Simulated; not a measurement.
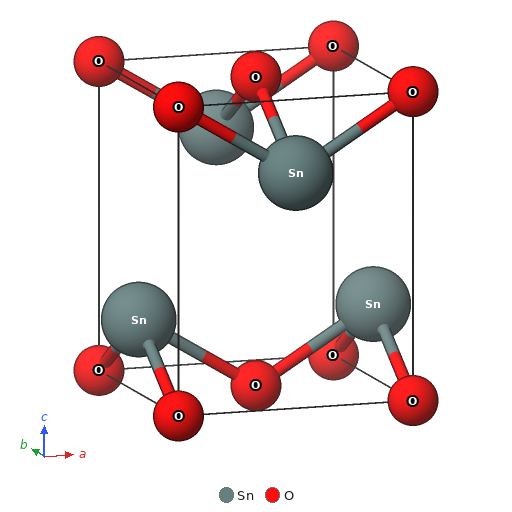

System: SnO, space group P4/nmm (No. 129). The picture shows the cell.

The given structure:
```
CELL_PARAMETERS angstrom
3.80200 0.00000 0.00000
0.00000 3.80200 0.00000
0.00000 0.00000 4.83600
ATOMIC_POSITIONS crystal
Sn 0.00000 0.50000 0.23850
Sn 0.50000 0.00000 0.76150
O 0.00000 0.00000 0.00000
O 0.50000 0.50000 0.00000
```

Computed with an electronic-structure code: all atoms of one element of a crystal moved along a line, all else fixed, by plane-wave density functional theory with PAW datasets, free energies less that of the undisturbed cell; scalar-relativistic. Level: r2SCAN, no spin polarisation.

- wave cutoff: 500 eV
- k mesh: 10×10×8
- occupations: Gaussian
- smearing width: 0.03 eV
- k shift: (0, 0, 0) (mesh steps)
- start: as given
- moved element: Sn
- direction: (0, −0.8549, −0.5187) (Cartesian unit vector)

The points at displacement −0.15, −0.05, 0.1 and 0.2 follow from computed ones by symmetry.

What does the calculation give for the energy change and force along the direction (sum over moved atoms) against displacement? The displacement takes the values −0.200, −0.150, −0.100, −0.050, 0.000, 0.025, 0.050, 0.075, 0.100, 0.125, 0.150, 0.175, 0.200 Å.

The energy rises on both sides of the starting structure, which is therefore the lowest of these points. The energy change is 0.2009 eV/cell at displacement −0.200 Å and 0.2009 eV/cell at 0.200 Å; the lowest computed point is at displacement 0.000 Å (0.0000 eV/cell). The force along the direction (sum over moved atoms) falls from 2.18 eV/Å at displacement −0.200 Å to −2.18 eV/Å at 0.200 Å, and changes sign near 0.000 Å. The harmonic force constant k (E = k x²/2 near the start) is 9.22 eV/Å².

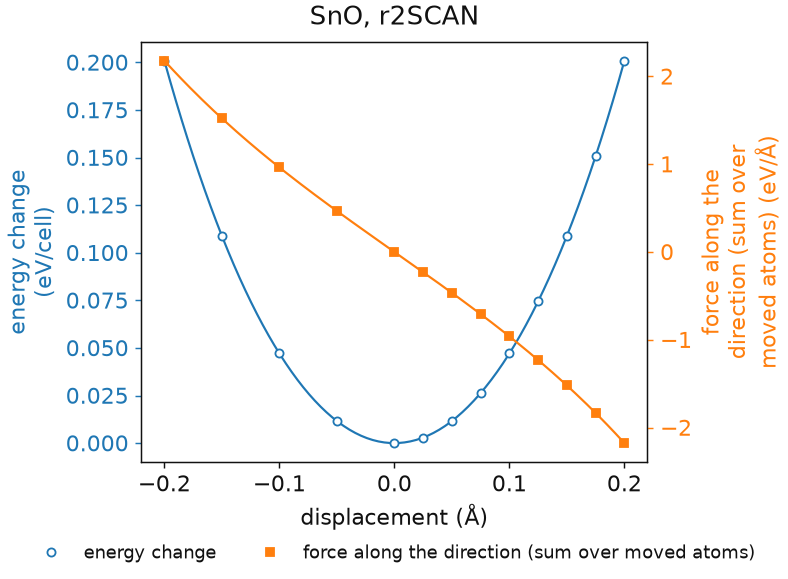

Caveats: reference crystal is not relaxed.

Cost: 9 of the runs behind this (r2SCAN single point; inputs of 4 atoms) took 9.9 to 48 s of wall time each (median 35 s), on one thread of Intel Xeon 6975P-C (Granite Rapids). Launch command: `dft run input.yaml --threads 1 --pin off --max-ram 2560MiB --backend cpu --events-out ev --progress --plain --runs-dir out`. The hosts were shared, and the program was a development build.
